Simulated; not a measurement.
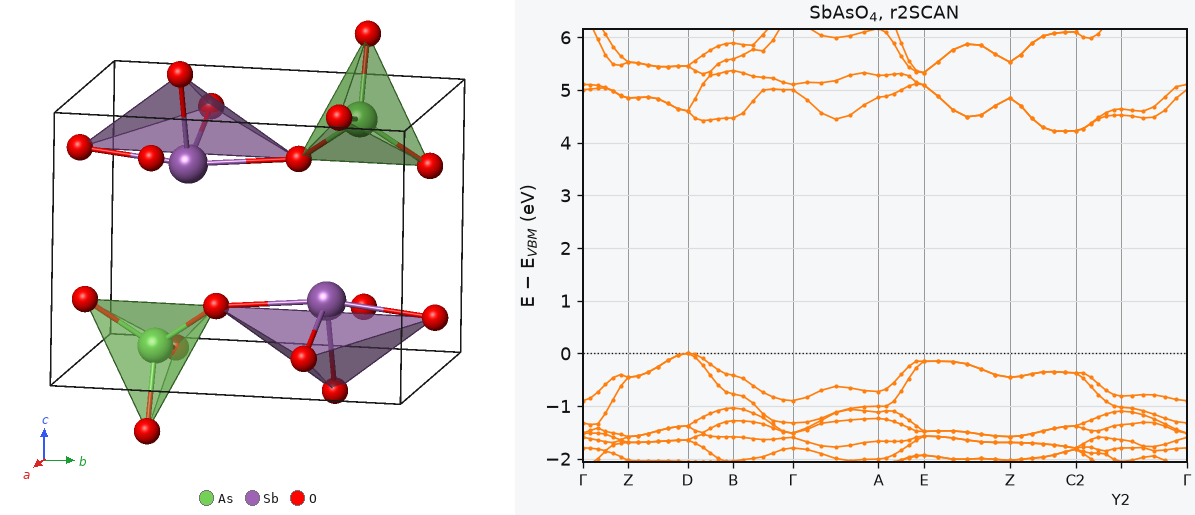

Band structure of SbAsO₄, space group P2_1/m, 12 atoms in the cell, beside the structure. Method: DFT with r2SCAN, PAW plane waves, no spin polarisation, 6×4×5 k mesh. Energies are counted from the top of the valence band. The path runs straight from each named point to the next. The path has few k points, so lines between them are rough.

An insulator. The gap along this path is 4.22 eV and indirect, from the valence-band top at D to the conduction-band bottom between Z and C2; the smallest direct gap is 4.48 eV, between D and B. Two bands meet at the valence-band top at D: it is doubly degenerate (spin aside). The top valence band spans 0.9 eV and the lowest conduction band 0.9 eV. The direct gaps are 5.91 eV at Γ, 4.88 eV at B and 5.59 eV at A.

The atoms aren't at rest in this cell (largest force 1.6 eV/Å), so the relaxed material can differ. The cell is at 9 GPa in this functional. Spin-orbit coupling is left out, which matters for Sb.

Time and hardware: the run behind this (12 atoms in its input) took 1.8 min on one thread (processor not recorded). The program was a development build.
